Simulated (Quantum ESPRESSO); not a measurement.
# Ga (I4/mmm) in Quantum ESPRESSO: a series of runs

One crystal, Ga, is run at these levels: PBEsol; tasks: single point, equation of state.

Program: Quantum ESPRESSO 7.5. These are calculated values, not measurements. Logs are shortened: lines on timing, memory, paths and dates and some standing lists are left out, and cuts for length are marked.

## 1. The structure

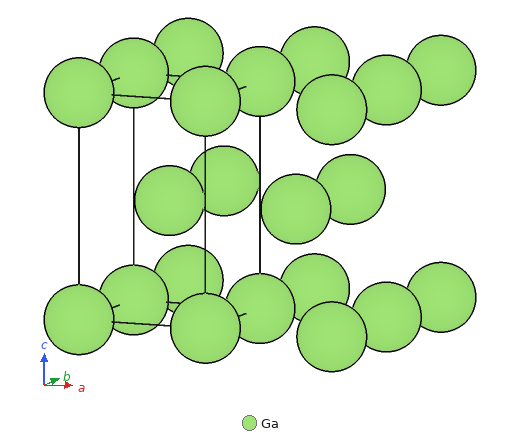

The structure, seen slightly off an axis (gallium green).

This isn't the form of Ga at room conditions, which is orthorhombic.

## 2. Single point, PBEsol, 16.66 Å³/atom

Contents of pw.in:

```
&CONTROL
  calculation = 'scf'
  prefix = 'pwscf'
  outdir = './tmp'
  pseudo_dir = './pseudo'
  tstress = .true.
  disk_io = 'nowf'
/
&SYSTEM
  ibrav = 0
  nat = 1
  ntyp = 1
  ecutwfc = 56
  ecutrho = 448
  nbnd = 16
  occupations = 'smearing'
  smearing = 'fd'
  degauss = 0.00367493
/
&ELECTRONS
  conv_thr = 2d-10
  electron_maxstep = 120
  mixing_beta = 0.5
/
ATOMIC_SPECIES
Ga    69.7230 ga_pbesol_v1.4.uspp.F.UPF
CELL_PARAMETERS angstrom
  -1.3561377546    1.3561377546    2.2640427644
   1.3561377546   -1.3561377546    2.2640427644
   1.3561377546    1.3561377546   -2.2640427644
ATOMIC_POSITIONS crystal
Ga     0.0000000000    0.0000000000    0.0000000000
K_POINTS automatic
13 13 13 0 0 0
```

Potentials or basis: GBRV 1.5 PBEsol.

Started as:

```sh
$ OMP_NUM_THREADS=1 mpirun -n 2 pw.x -nk 2 -in pw.in > pw.out
```

pw.out:

```text
This program is part of the open-source Quantum ESPRESSO suite
     for quantum simulation of materials; please cite
[... 6 lines left out ...]
     using ibrav=0 with symmetry is DISCOURAGED, use correct ibrav instead

     K-points division:     npool     =       2
     Subspace diagonalization in iterative solution of the eigenvalue problem:
     a serial algorithm will be used

     G-vector sticks info
     --------------------
     sticks:   dense  smooth     PW     G-vecs:    dense   smooth      PW
     Sum        1097     557    185                18021     6357    1251

     Using Slab Decomposition

     bravais-lattice index     =            0
     lattice parameter (alat)  =       5.6071  a.u.
     unit-cell volume          =     112.3955 (a.u.)^3
     number of atoms/cell      =            1
     number of atomic types    =            1
     number of electrons       =        19.00
     number of Kohn-Sham states=           16
     kinetic-energy cutoff     =      56.0000  Ry
     charge density cutoff     =     448.0000  Ry
     scf convergence threshold =      2.0E-10
     mixing beta               =       0.5000
     number of iterations used =            8  plain     mixing
     Exchange-correlation= SLA  PW   PSX  PSC
                           (   1   4  10   8   0   0   0)

     celldm(1)=   5.607142  celldm(2)=   0.000000  celldm(3)=   0.000000
     celldm(4)=   0.000000  celldm(5)=   0.000000  celldm(6)=   0.000000

     crystal axes: (cart. coord. in units of alat)
               a(1) = (  -0.457047   0.457047   0.763031 )
               a(2) = (   0.457047  -0.457047   0.763031 )
               a(3) = (   0.457047   0.457047  -0.763031 )

     reciprocal axes: (cart. coord. in units 2 pi/alat)
               b(1) = ( -0.000000  1.093979  0.655282 )
               b(2) = (  1.093979 -0.000000  0.655282 )
               b(3) = (  1.093979  1.093979  0.000000 )

     PseudoPot. # 1 for Ga read from file:
     ga_pbesol_v1.4.uspp.F.UPF
     Pseudo is Ultrasoft + core correction, Zval = 19.0
     Generated by new atomic code, or converted to UPF format
     Using radial grid of  871 points,  6 beta functions with:
                l(1) =   0
                l(2) =   0
                l(3) =   1
                l(4) =   1
                l(5) =   2
                l(6) =   2
     Q(r) pseudized with  8 coefficients,  rinner =    1.250   1.250   1.250
                                                       1.250   1.250

     atomic species   valence    mass     pseudopotential
     Ga               19.00    69.72300     Ga( 1.00)

     16 Sym. Ops., with inversion, found

   Cartesian axes

     site n.     atom                  positions (alat units)
         1        Ga     tau(   1) = (   0.0000000   0.0000000   0.0000000  )

     number of k points=   196  Fermi-Dirac smearing, width (Ry)=  0.0037

     Number of k-points >= 100: set verbosity='high' to print them.

     Dense  grid:    18021 G-vectors     FFT dimensions: (  40,  40,  40)

     Smooth grid:     6357 G-vectors     FFT dimensions: (  27,  27,  27)

     Check: negative core charge=   -0.000001

     Initial potential from superposition of free atoms

     starting charge      18.0000, renormalised to      19.0000
     Starting wfcs are   12 randomized atomic wfcs +    4 random wfcs

     Self-consistent Calculation

     iteration #  1     ecut=    56.00 Ry     beta= 0.50
     Davidson diagonalization with overlap
     ethr =  1.00E-02,  avg # of iterations =  5.8

     total energy              =    -410.74050249 Ry
     estimated scf accuracy    <       8.80220535 Ry

     iteration #  2     ecut=    56.00 Ry     beta= 0.50
     Davidson diagonalization with overlap
     ethr =  1.00E-02,  avg # of iterations =  2.0

     total energy              =    -414.87462572 Ry
     estimated scf accuracy    <       2.12768449 Ry

     iteration #  3     ecut=    56.00 Ry     beta= 0.50
     Davidson diagonalization with overlap
     ethr =  1.00E-02,  avg # of iterations =  2.0

     total energy              =    -414.93145377 Ry
     estimated scf accuracy    <       0.22833334 Ry

     iteration #  4     ecut=    56.00 Ry     beta= 0.50
     Davidson diagonalization with overlap
     ethr =  1.20E-03,  avg # of iterations =  2.0

     total energy              =    -414.99106654 Ry
     estimated scf accuracy    <       0.00238661 Ry

     iteration #  5     ecut=    56.00 Ry     beta= 0.50
     Davidson diagonalization with overlap
     ethr =  1.26E-05,  avg # of iterations =  3.2

     total energy              =    -414.99187558 Ry
     estimated scf accuracy    <       0.00166592 Ry

     iteration #  6     ecut=    56.00 Ry     beta= 0.50
     Davidson diagonalization with overlap
     ethr =  8.77E-06,  avg # of iterations =  2.1

     total energy              =    -414.99222747 Ry
     estimated scf accuracy    <       0.00000099 Ry

     iteration #  7     ecut=    56.00 Ry     beta= 0.50
     Davidson diagonalization with overlap
     ethr =  5.19E-09,  avg # of iterations =  5.1

     total energy              =    -414.99223129 Ry
     estimated scf accuracy    <       0.00000025 Ry

     iteration #  8     ecut=    56.00 Ry     beta= 0.50
     Davidson diagonalization with overlap
     ethr =  1.34E-09,  avg # of iterations =  2.0

     total energy              =    -414.99223136 Ry
     estimated scf accuracy    <          6.5E-09 Ry

     iteration #  9     ecut=    56.00 Ry     beta= 0.50
     Davidson diagonalization with overlap
     ethr =  3.40E-11,  avg # of iterations =  3.3

     total energy              =    -414.99223136 Ry
     estimated scf accuracy    <       0.00000002 Ry

     iteration # 10     ecut=    56.00 Ry     beta= 0.50
     Davidson diagonalization with overlap
     ethr =  3.40E-11,  avg # of iterations =  2.0

     total energy              =    -414.99223136 Ry
     estimated scf accuracy    <          2.1E-10 Ry

     iteration # 11     ecut=    56.00 Ry     beta= 0.50
     Davidson diagonalization with overlap
     ethr =  1.09E-12,  avg # of iterations =  2.8

     End of self-consistent calculation

     Number of k-points >= 100: set verbosity='high' to print the bands.

     the Fermi energy is    12.8959 ev

!    total energy              =    -414.99223136 Ry
     estimated scf accuracy    <          3.2E-11 Ry
     smearing contrib. (-TS)   =      -0.00020379 Ry
     internal energy E=F+TS    =    -414.99202758 Ry

     The total energy is F=E-TS. E is the sum of the following terms:
     one-electron contribution =    -320.08003900 Ry
     hartree contribution      =     168.95720836 Ry
     xc contribution           =     -48.01754470 Ry
     ewald contribution        =    -215.85165224 Ry

     convergence has been achieved in  11 iterations

     Computing stress (Cartesian axis) and pressure

          total   stress  (Ry/bohr**3)                   (kbar)     P=       42.19
   0.00030927   0.00000000  -0.00000000           45.49        0.00       -0.00
   0.00000000   0.00030927   0.00000000            0.00       45.49        0.00
   0.00000000   0.00000000   0.00024194            0.00        0.00       35.59

=------------------------------------------------------------------------------=
   JOB DONE.
=------------------------------------------------------------------------------=
```

Wall time 30 s (2 MPI ranks of Arm Neoverse V1, shared host); peak memory 0.18 GiB.

What came out:

```
Free energy            : -5646.2569 eV
Pressure               : 4.2 GPa
Band gap on the k mesh : none (metal or under the smearing width)
```

## 3. Single point, PBEsol, 17.01 Å³/atom

Edit pw.in of step 2 so:

```diff
@@ -27,5 +27,5 @@
 CELL_PARAMETERS angstrom
-  -1.3561377546    1.3561377546    2.2640427644
-   1.3561377546   -1.3561377546    2.2640427644
-   1.3561377546    1.3561377546   -2.2640427644
+  -1.3656883352    1.3656883352    2.2799872528
+   1.3656883352   -1.3656883352    2.2799872528
+   1.3656883352    1.3656883352   -2.2799872528
 ATOMIC_POSITIONS crystal
```

Potentials or basis: GBRV 1.5 PBEsol.

Started as:

```sh
$ OMP_NUM_THREADS=1 mpirun -n 2 pw.x -nk 2 -in pw.in > pw.out
```

It took 28 s on 2 MPI ranks of Arm Neoverse V1, shared host; peak memory 0.18 GiB.

It converged, with:

```
Free energy            : -5646.2645 eV
Pressure               : 2.5 GPa
Band gap on the k mesh : none (metal or under the smearing width)
```

## 4. Single point, PBEsol, 17.36 Å³/atom

Edit pw.in of step 3 so:

```diff
@@ -27,5 +27,5 @@
 CELL_PARAMETERS angstrom
-  -1.3656883352    1.3656883352    2.2799872528
-   1.3656883352   -1.3656883352    2.2799872528
-   1.3656883352    1.3656883352   -2.2799872528
+  -1.3751071731    1.3751071731    2.2957117997
+   1.3751071731   -1.3751071731    2.2957117997
+   1.3751071731    1.3751071731   -2.2957117997
 ATOMIC_POSITIONS crystal
```

Started as:

```sh
$ OMP_NUM_THREADS=1 mpirun -n 2 pw.x -nk 2 -in pw.in > pw.out
```

Wall time 29 s (2 MPI ranks of Arm Neoverse V1, shared host); peak memory 0.18 GiB.

It converged, with:

- Free energy: -5646.2687 eV
- Pressure: 1.0 GPa
- Band gap on the k mesh: none (metal or under the smearing width)

## 5. Single point, PBEsol, 17.72 Å³/atom

Edit pw.in of step 4 so:

```diff
@@ -27,5 +27,5 @@
 CELL_PARAMETERS angstrom
-  -1.3751071731    1.3751071731    2.2957117997
-   1.3751071731   -1.3751071731    2.2957117997
-   1.3751071731    1.3751071731   -2.2957117997
+  -1.3843987196    1.3843987196    2.3112238365
+   1.3843987196   -1.3843987196    2.3112238365
+   1.3843987196    1.3843987196   -2.3112238365
 ATOMIC_POSITIONS crystal
```

Started as:

```sh
$ OMP_NUM_THREADS=1 mpirun -n 2 pw.x -nk 2 -in pw.in > pw.out
```

Wall time 29 s (2 MPI ranks of Arm Neoverse V1, shared host); peak memory 0.2 GiB.

It converged, with:

```yaml
Free_energy: -5646.2697 eV
Pressure: -0.3 GPa
Band_gap_on_the_k_mesh: none (metal or under the smearing width)
```

## 6. Single point, PBEsol, 18.07 Å³/atom

Edit pw.in of step 5 so:

```diff
@@ -27,5 +27,5 @@
 CELL_PARAMETERS angstrom
-  -1.3843987196    1.3843987196    2.3112238365
-   1.3843987196   -1.3843987196    2.3112238365
-   1.3843987196    1.3843987196   -2.3112238365
+  -1.3935671902    1.3935671902    2.3265304007
+   1.3935671902   -1.3935671902    2.3265304007
+   1.3935671902    1.3935671902   -2.3265304007
 ATOMIC_POSITIONS crystal
```

Potentials or basis: GBRV 1.5 PBEsol.

Started as:

```sh
$ OMP_NUM_THREADS=1 mpirun -n 2 pw.x -nk 2 -in pw.in > pw.out
```

It took 28 s on 2 MPI ranks of Arm Neoverse V1, shared host; peak memory 0.2 GiB.

The run converged. Its results:

- Free energy: -5646.2680 eV
- Pressure: -1.5 GPa
- Band gap on the k mesh: none (metal or under the smearing width)

## 7. Single point, PBEsol, 18.43 Å³/atom

Edit pw.in of step 6 so:

```diff
@@ -27,5 +27,5 @@
 CELL_PARAMETERS angstrom
-  -1.3935671902    1.3935671902    2.3265304007
-   1.3935671902   -1.3935671902    2.3265304007
-   1.3935671902    1.3935671902   -2.3265304007
+  -1.4026165814    1.4026165814    2.3416381643
+   1.4026165814   -1.4026165814    2.3416381643
+   1.4026165814    1.4026165814   -2.3416381643
 ATOMIC_POSITIONS crystal
```

Started as:

```sh
$ OMP_NUM_THREADS=1 mpirun -n 2 pw.x -nk 2 -in pw.in > pw.out
```

Run time: 28 s. Hardware: 2 MPI ranks of Arm Neoverse V1, shared host; peak memory 0.2 GiB.

It converged, with:

```yaml
Free_energy: -5646.2639 eV
Pressure: -2.4 GPa
Band_gap_on_the_k_mesh: none (metal or under the smearing width)
```

## 8. Single point, PBEsol, 18.78 Å³/atom

Edit pw.in of step 7 so:

```diff
@@ -27,5 +27,5 @@
 CELL_PARAMETERS angstrom
-  -1.4026165814    1.4026165814    2.3416381643
-   1.4026165814   -1.4026165814    2.3416381643
-   1.4026165814    1.4026165814   -2.3416381643
+  -1.4115506858    1.4115506858    2.3565534592
+   1.4115506858   -1.4115506858    2.3565534592
+   1.4115506858    1.4115506858   -2.3565534592
 ATOMIC_POSITIONS crystal
```

Started as:

```sh
$ OMP_NUM_THREADS=1 mpirun -n 2 pw.x -nk 2 -in pw.in > pw.out
```

Run time: 29 s. Hardware: 2 MPI ranks of Arm Neoverse V1, shared host; peak memory 0.2 GiB.

The run converged. Its results:

```yaml
Free_energy: -5646.2578 eV
Pressure: -3.3 GPa
Band_gap_on_the_k_mesh: none (metal or under the smearing width)
```

## 9. Equation of state, PBEsol

Potentials or basis: GBRV 1.5 PBEsol.

No new run: the results of the series are fitted here.

What came out:

* Equilibrium volume: 17.67 Å³/atom
* Bulk modulus at fixed shape and positions: 62 GPa
* Pressure derivative of the bulk modulus: 5.4

Energy against volume, from the lowest point:
```
volume (Å³/atom)  energy (meV/atom)
          16.655              12.74
          17.010               5.14
          17.364               1.02
          17.718               0.00
          18.073               1.70
          18.427               5.78
          18.781              11.93
```

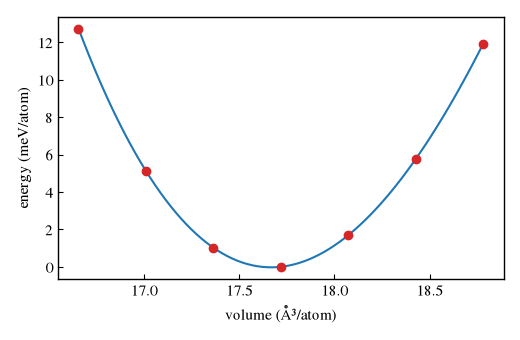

Energy against volume with the fitted curve.

Caveat: the cell was scaled at fixed shape and fractional positions, which overstates the stiffness of a crystal with free parameters, most of all of layers and chains.
